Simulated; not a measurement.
Here is a crystal structure:

```
CELL_PARAMETERS angstrom
3.21990 0.00000 0.00000
0.00000 3.21990 0.00000
0.00000 0.00000 3.21990
ATOMIC_POSITIONS crystal
Li 0.00000 0.00000 0.00000
Hg 0.50000 0.50000 0.50000
```

Question: Before looking at a picture, describe the arrangement of atoms.

Answer: Chemical formula LiHg. The atoms follow space group Pm-3m (No. 221); the Bravais lattice is primitive cubic. Among the common structure types it is caesium chloride (CsCl, B2) type. One cell contains 1 Li, 1 Hg, 2 atoms in all. Each Li has eight Hg in a cubic arrangement at 2.79 Å. The neighbours of Hg are eight Li in a cubic arrangement at 2.79 Å. The bonds build a three-dimensional framework.

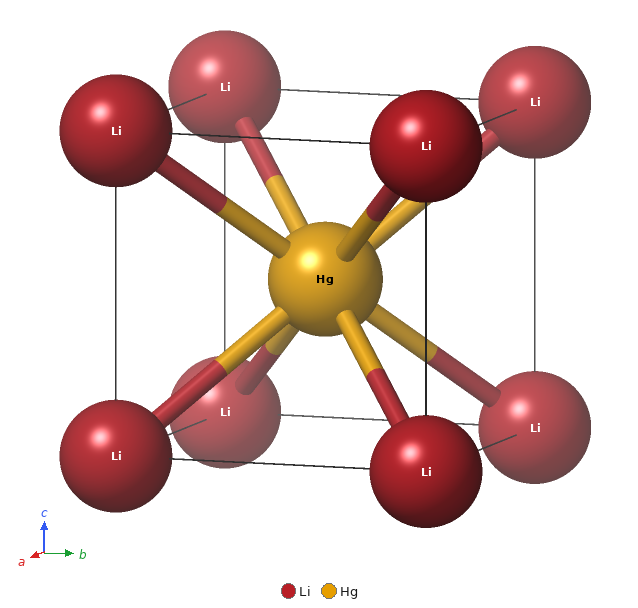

Ball-and-stick model, viewed slightly off an axis. The frame is the conventional unit cell; atoms at its boundary are shown with their periodic copies. Colours: lithium red, mercury orange.

Provenance: a structure as deposited in the Crystallography Open Database. The cell was then strained or its atoms displaced on purpose. The program was used for an electronic-structure calculation on it.

Timing: the run behind this (2 atoms in its input) took 9.4 s on one thread of Intel Xeon 6975P-C (Granite Rapids), with a peak memory of 0.45 GiB. Launch command: `dft run input.yaml --threads 1 --pin off --max-ram 3072MiB --backend cpu --events-out ev --progress --plain --runs-dir out`. The host was shared, so the time is rough. The program was a development build.
